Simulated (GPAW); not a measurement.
# Au (Cmcm) in GPAW: notebook

The runs below take Au through single point, with PBEsol.

Everything below comes from runs of GPAW 26.7.0. Logs are shortened: lines on timing, memory, paths and dates and some standing lists are left out, and cuts for length are marked. The log counts tension as positive stress, the text compression.

## Step 1: The crystal as given

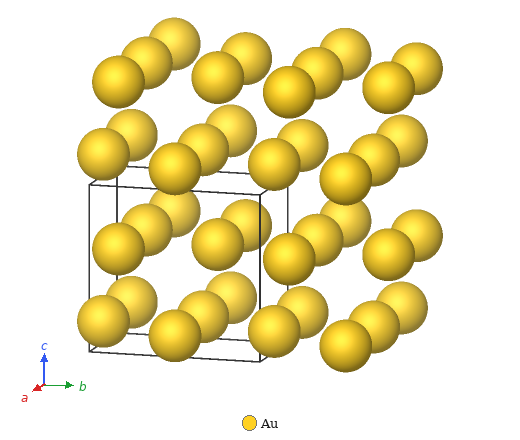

The structure, seen slightly off an axis (gold amber).

This isn't the form of Au at room conditions, which is fcc.

## Step 2: Single point, PBEsol, 15.62 Å³/atom

The input, run.py:

```python
from ase import Atoms
from ase.dft.bandgap import bandgap
from ase.io import write
from ase.units import GPa
from gpaw import GPAW, PW, setup_paths

setup_paths.insert(0, '.')

atoms = Atoms(['Au', 'Au'],
              cell=[[1.3548575664, -2.453695704, 0.0],
                    [1.3548575664, 2.453695704, 0.0],
                    [0.0, 0.0, 4.6974428256]],
              scaled_positions=[[0.33467203, 0.66532797, 0.25],
                                [0.66532797, 0.33467203, 0.75]],
              pbc=True)

calc = GPAW(mode=PW(600),
            xc='PBEsol',
            kpts={'size': (11, 11, 6), 'gamma': True},
            occupations={'name': 'fermi-dirac', 'width': 0.05},
            nbands=23,
            convergence={'density': 1e-05, 'energy': 1e-05},
            maxiter=150,
            txt='gpaw.txt')
atoms.calc = calc
energy = atoms.get_potential_energy()
forces = atoms.get_forces()
stress = atoms.get_stress()
calc.write('gs.gpw')
write('result.traj', atoms)
print(f'Energy: {energy:.6f} eV')
print('Forces (eV/A):')
print(forces.round(4))
print('Stress (GPa):', (stress / GPa).round(3))
print('Fermi level:', round(calc.get_fermi_level(), 4), 'eV')
print(f'Gap: {bandgap(calc)[0]:.4f} eV, direct: {bandgap(calc, direct=True)[0]:.4f} eV')
```

Potentials or basis: PAW data sets generated in the run's folder for this functional, pw.

Command:

```sh
$ gpaw-setup -f PBEsol Au
$ OMP_NUM_THREADS=1 python run.py
```

gpaw.txt:

```text
__  _  _
 | _ |_)|_||  |
 |__||  | ||/\| - 26.7.0

Input parameters:
  mode=PW(ecut=600.0),
  convergence={'density': 1e-05, 'energy': 1e-05},
  kpts=MonkhorstPack(size=(11, 11, 6), gamma=True),
  maxiter=150,
  nbands=23,
  occupations=Occupations(name='fermi-dirac', width=0.05),
  xc=XC(name='PBEsol')

Diagonalizing LCAO Hamiltonian
Converting LCAO to pw mode

       Au

        Au

Atoms  # Å, Bohr magnetons
|   | symbol |        x |         y |        z |    initial magnetic moments |
|---|--------|----------|-----------|----------|-----------------------------|
| 0 |     Au | 1.354858 |  0.811329 | 1.174361 | ( 0.0000,  0.0000,  0.0000) |
| 1 |     Au | 1.354858 | -0.811329 | 3.523082 | ( 0.0000,  0.0000,  0.0000) |

Unit cell  # Å
| periodic |        x |         y |        z |  lengths |     angles |
|----------|----------|-----------|----------|----------|------------|
|      yes | 1.354858 | -2.453696 | 0.000000 | 2.802902 |  90.000000 |
|      yes | 1.354858 |  2.453696 | 0.000000 | 2.802902 |  90.000000 |
|      yes | 0.000000 |  0.000000 | 4.697443 | 4.697443 | 122.187660 |

Number of symmetries: 4
Symmetry operations  # r_c * U_cc + t_c -> r_c
|   | kind |            matrix            |
|---|------|------------------------------|
| 0 |  E   |  1, 0, 0,  0, 1, 0,  0, 0, 1 |
| 1 |  C2  |  0, 1, 0,  1, 0, 0,  0, 0,-1 |
| 2 |  σ   |  0,-1, 0, -1, 0, 0,  0, 0, 1 |
| 3 |  i   | -1, 0, 0,  0,-1, 0,  0, 0,-1 |

BZ-sampling:
  Number of BZ points: 726
  Number of IBZ points: 204

  Monkhorst-Pack size: [11, 11, 6]
  Monkhorst-Pack shift: [0.0, 0.0, 0.08333333333333333]

K-points  # in reciprocal-cell coordinates
|     |                                coordinates |     weight |
|-----|--------------------------------------------|------------|
|   0 | (  0.00000000,   0.00000000,   0.00000000) | 0.00137741 |
|   1 | (  0.00000000,   0.00000000,   0.16666667) | 0.00275482 |
|   2 | (  0.00000000,   0.00000000,   0.33333333) | 0.00275482 |
|   3 | (  0.00000000,   0.00000000,   0.50000000) | 0.00137741 |
|   4 | (  0.09090909,  -0.09090909,  -0.33333333) | 0.00275482 |
|   5 | (  0.09090909,  -0.09090909,  -0.16666667) | 0.00275482 |
|   6 | (  0.09090909,  -0.09090909,   0.00000000) | 0.00275482 |
|   7 | (  0.09090909,  -0.09090909,   0.16666667) | 0.00275482 |
|   8 | (  0.09090909,  -0.09090909,   0.33333333) | 0.00275482 |
|   9 | (  0.09090909,  -0.09090909,   0.50000000) | 0.00275482 |
| ... |                                            |            |
| 203 | (  0.45454545,   0.45454545,   0.50000000) | 0.00275482 |

Plane wave coefficients: 1075
Cutoff: 600.0 eV

Spin-components: 1 (collinear spins)
Bands:           23
Projectors:      12
Spin-degeneracy: 2
Datatype:        complex128

Parallelization:
  kpt:    1
  domain: 1
  band:   1

Density:
  Valence electrons: 22.0
  Components: 1
  Grid points: [16 16 27]
  Charge: 0.0  # |e|

Potential:
  Grid points: [16 16 27]

species:
  Au:
    name:    Gold
    Z:       79.0
    valence: 11
    core:    68
    charge:  0.0  # [|e|]
    compensation charges:
      type: gauss
      rc: 0.42  # [Å]
      lmax: 2
    cutoffs:
      filter: 2.33  # [Å]
      core: 2.81  # [Å]
    projectors
    | kind |    occ | energy [eV] | rcut [Å] |
    |------|--------|-------------|----------|
    |   6s |  1.000 |      -5.766 |    1.323 |
    |   6p |  0.000 |      -0.708 |    1.323 |
    |   5d | 10.000 |      -6.915 |    1.323 |
    |    s |        |      21.446 |    1.323 |
    |    p |        |      26.504 |    1.323 |
    |    d |        |      20.296 |    1.323 |

    Using partial waves for Au as LCAO basis

Reference energy: -1032911.311445  # eV

eigensolver:
  PPCG
  Converge bands: occupied
  niter=2

density mixing:
  MSR1-Mixer
  Pratt-step length: 0.05
  Maximum mixing coefficient: 0.75
  Old densities: 10
  SVD Regularization: 0.005
  Good broyden scale: 1.0
  Trust region scale: 1.0
  Backstep threshold: 4.0
  History deletion threshold: 6.0
  Fourier metric: weight=20.0, sigma=0.015

occupation numbers:
  Fermi-Dirac:
    width: 0.0500  # eV

poisson solver:
  ecut: 4800.0  # eV

xc functional:
  name: PBEsol with 2 nearest neighbor stencil

convergence criteria:
- Maximum integral of absolute [dens]ity change: 1e-05 electrons / valence electron
- Maximum [total energy] change in last 3 cyles: 1e-05 eV / valence electron
- Maximum integral of absolute [eigenst]ate change: 4e-08 eV^2 / valence electron
maximum number of iterations: 150

SCF iterations
|iter     | |      energy | eigst |  dens |
|---------|-|-------------|-------|-------|
|iter:   1| |   -8.069634 | -0.23 |       |
|iter:   2| |   -7.941488 | -2.65 | -1.08 |
|iter:   3| |   -7.419248 | -1.99 | -1.12 |
|iter:   4| |   -7.411609 | -4.05 | -2.06 |
|iter:   5| |   -7.408987 | -4.05 | -2.38 |
|iter:   6| |   -7.408982 | -6.97 | -3.76 |
|iter:   7| |   -7.408981c| -7.36 | -4.07 |
|iter:   8| |   -7.408981c| -8.02c| -4.85 |
|iter:   9| |   -7.408981c| -8.65c| -5.27c|

Converged in 9 steps
Energy contributions relative to reference atoms: (reference = -1032911.311445)

Energy contributions:
  Kinetic:           1.424907
  Coulomb:          -1.539056
  Zero:              0.334951
  External:          0.000000
  Xc:               -7.626423
  Entropy:          -0.006722
  Spinorbit:         0.000000
  ----------------------------
  Free energy:      -7.412342
  Extrapolated:     -7.408981

dipole moment: (-0.000015, -0.000000, -0.000026)  # |e|*Ang

Fermi level: 11.311
Eigenvalues  # (at kpt = [0.000, 0.000, 0.000])
| band index |      eig [eV] | occ [0-2] |
|------------|---------------|-----------|
|          0 |         0.478 |     2.000 |
|        ... |               |           |
|          4 |         6.346 |     2.000 |
|          5 |         6.627 |     2.000 |
|          6 |         6.947 |     2.000 |
|          7 |         7.407 |     2.000 |
|          8 |         7.622 |     2.000 |
|          9 |         9.016 |     2.000 |
[... 8 lines left out ...]
|         18 |        33.941 |     0.000 |
|         19 |        34.358 |     0.000 |
|        ... |               |           |
|         22 |        35.468 |     0.000 |

No gap
No difference between direct/indirect transitions

Forces  # eV/Ang
|       x |        y |        z |
|---------|----------|----------|
| 0.00000 | -0.07260 |  0.00008 |  # Au   0
| 0.00000 |  0.07260 | -0.00008 |  # Au   1

Stress tensor  # eV/Ang^3
|         x |         y |         z |
|-----------|-----------|-----------|
| -0.193129 |  0.000000 |  0.000000 |
|  0.000000 | -0.135308 | -0.000000 |
|  0.000000 | -0.000000 | -0.126971 |

# Writing to gs.gpw (mode='')
```

Run time: 75 s. Hardware: 1 thread of Intel Xeon Platinum 8259CL at 2.50GHz (Skylake/Cascade Lake), shared host; peak memory 0.24 GiB.

Results:

- Free energy: -7.4123 eV
- Pressure: 24.3 GPa
- Largest force: 0.073 eV/Å
- Band gap on the k mesh: none (metal or under the smearing width)

Caveat: the density grid can change from cell to cell, which puts small steps into energies and stress.

## Step 3: Single point, PBEsol, 16.61 Å³/atom

Changes to run.py since step 2:

```diff
@@ -9,5 +9,5 @@
 atoms = Atoms(['Au', 'Au'],
-              cell=[[1.3548575664, -2.453695704, 0.0],
-                    [1.3548575664, 2.453695704, 0.0],
-                    [0.0, 0.0, 4.6974428256]],
+              cell=[[1.3830837657, -2.5048143645, 0.0],
+                    [1.3830837657, 2.5048143645, 0.0],
+                    [0.0, 0.0, 4.7953062178]],
               scaled_positions=[[0.33467203, 0.66532797, 0.25],
```

Potentials or basis: PAW data sets generated in the run's folder for this functional, pw.

Command:

```sh
$ gpaw-setup -f PBEsol Au
$ OMP_NUM_THREADS=1 python run.py
```

Run time: 1.7 min. Hardware: 1 thread of Intel Xeon Platinum 8259CL at 2.50GHz (Skylake/Cascade Lake), shared host; peak memory 0.25 GiB.

The run converged. Its results:

* Free energy: -7.6097 eV
* Pressure: 8.3 GPa
* Largest force: 0.050 eV/Å
* Band gap on the k mesh: none (metal or under the smearing width)

Caveat: the density grid can change from cell to cell, which puts small steps into energies and stress.
